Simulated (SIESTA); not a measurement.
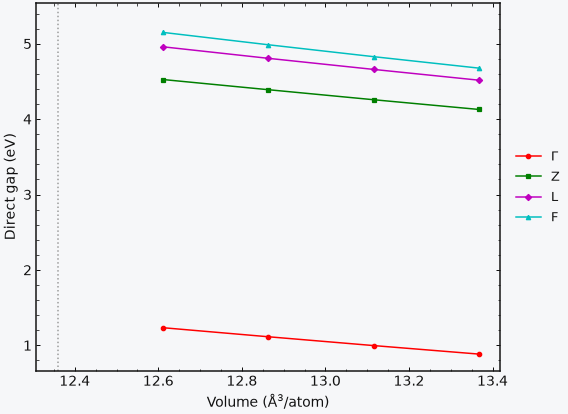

Direct gap at each named k point. In reduced coordinates of the cell that was run, Z is (0.5, 0.5, 0.5), L is (0.5, 0, 0) and F is (0.5, 0.5, 0). One run is left out (dotted line).

System: corundum-type In₂O₃, space group R-3c (No. 167), 10 atoms in the primitive cell. The cell is scaled at fixed shape and fractional positions. At 12.86 Å³/atom, a = 5.523 Å, c = 14.606 Å (hexagonal axes). Method: PBEsol, PseudoDojo 0.4 standard (PBEsol files), no spin polarisation, no spin-orbit coupling, 4×4×4 k mesh, Fermi-Dirac smearing of 0.05 eV (SIESTA 5.4.2).

| volume | Γ (eV) | Z (eV) | L (eV) | F (eV) |
| --- | --- | --- | --- | --- |
| 12.61 Å³/atom | 1.23 | 4.53 | 4.96 | 5.15 |
| 12.86 Å³/atom | 1.11 | 4.39 | 4.81 | 4.99 |
| 13.12 Å³/atom | 1.00 | 4.26 | 4.66 | 4.83 |
| 13.37 Å³/atom | 0.88 | 4.13 | 4.52 | 4.68 |

Q: Fill in the row for 12.36 Å³/atom.

A: Fits through the other points against the logarithm of the volume give 1.35 eV at Γ, 4.66 eV at Z, 5.11 eV at L and 5.31 eV at F (straight lines). The run itself gives 1.36, 4.67, 5.12 and 5.32 eV, within 0.01 eV of the estimates.

Q: What are the deformation potentials dE/d ln V?

A: Straight lines against ln V have slopes of −6.0 eV at Γ, −6.8 eV at Z, −7.6 eV at L and −8.2 eV at F.

The basis of atomic orbitals isn't converged, which shifts gaps and empty levels. LDA, GGA and most meta-GGA functionals understate gaps. The usual form of In2O3 is bixbyite.

Cost: 5 timed runs behind this (PBEsol single point; inputs of 10 atoms) took 6.4 to 7.5 min of wall time each (median 6.9 min), on one thread of Arm Neoverse V1. Launch command of the longest: `siesta < In2O3.fdf > In2O3.out 2>&1`. The hosts were shared with other jobs, which can slow a run.
